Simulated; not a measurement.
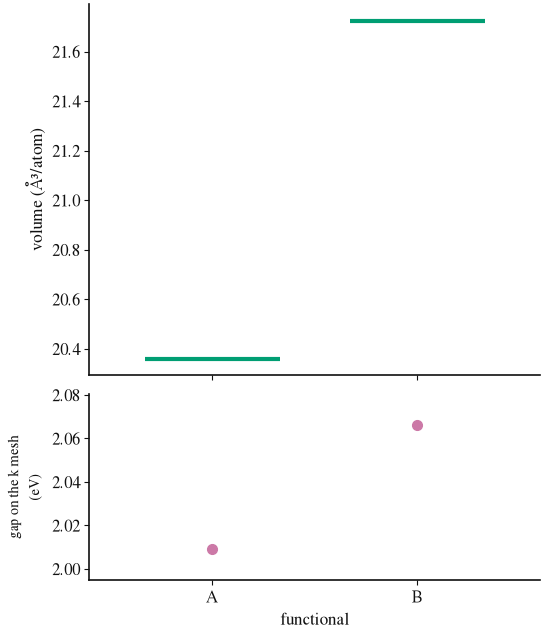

The figure shows the volume by functional, with the gap on the k mesh below, for InBrO, space group Pmmn (No. 59). The labels are replaced by letters. In alphabetical order the cases are: LDA; PBE+D3(BJ).

Cell as given: a = 3.648 Å, b = 4.077 Å, c = 8.908 Å, α = 90.00°, β = 90.00°, γ = 90.00°; 6 atoms.

Computed with an electronic-structure code: volume and cell lengths of one structure relaxed by several density functionals; plane waves with PAW datasets, Γ-centred k mesh. All runs: no spin polarisation.

- occupations: Gaussian
- smearing width: 0.02 eV

The space group named is that of the starting cell.

### Which letter stands for which functional?

A: LDA (20.4 Å³/atom); B: PBE+D3(BJ) (21.7 Å³/atom).

Timing: of two of the runs behind this, the shorter needed 74 s of wall time and the longer 3.2 min, on 1 to 2 threads of Intel Xeon Platinum 8259CL (Skylake/Cascade Lake) or Intel Xeon Platinum 8375C (Ice Lake). Shared hosts; development build.
